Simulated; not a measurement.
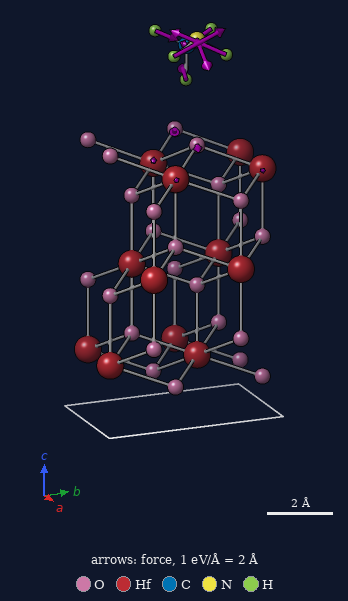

Starting geometry of a slab of composition Hf₁₂H₅CNO₂₄ (cut from the Fm-3m phase) with the computed forces as purple arrows. A ball-and-stick model of the cell of the calculation, outlined in the plane, without the vacuum (origin shifted), seen slightly off an axis.

Case: 1 MeNH2 a cell, flat, over a bridge O-O site. The slab is the (1 1 1) face of HfO2 with MeNH2 on it. 16 atoms are held fixed.

The calculation used DFT PBE, scalar-relativistic, plane waves, PAW. Settings: plane-wave cutoff 420 eV; k-point mesh 3 × 3 × 1; occupations gaussian; smearing width 0.05 eV; no spin polarisation; dipole correction; atoms relaxed in a fixed cell; force threshold 0.04 eV/Å; at most 100 steps.

**Is this structure relaxed? If not, where do the atoms go?**

It isn't relaxed: the largest force vector, on H atoms, is 0.99 eV/Å. The final displacements have little in common with the starting forces (cosine between the two patterns 0.09). Over 7 geometry steps the energy falls by 0.136 eV per cell of the calculation. Largest force component: 0.89 eV/Å at the start, 0.02 eV/Å at the end. The largest move is that of an H atom, 1.03 Å at 16° to the normal (+c side). Largest moves by element: H 1.03 Å, N 0.87 Å, C 0.85 Å, O 0.01 Å. Hf stays in place. The cell stays as it was. Near-neighbour distances that change, for instance: H–N 1.046 → 1.021 Å, Hf–O 2.226 → 2.215 Å, C–H 1.110 → 1.099 Å, Hf–O 2.207 → 2.217 Å. Bond angles that change, for instance: N–C–H 110.3° → 115.5°, C–N–H 107.7° → 110.6°.

Limits of the set-up: the periodic images lie only 7.2 Å apart, so the values are limited by the cell's size.

The PBE relaxation behind this (43 atoms in its input) took 3.7 min of wall time on 4 threads of AMD EPYC 9R45 (Zen 5), with a peak memory of 6.2 GiB. Command: `dft run input.yaml --threads 4 --pin off --max-ram 10240MiB --backend cpu --events-out ev --progress --plain --runs-dir out`. The host was shared, and the program was a development build.
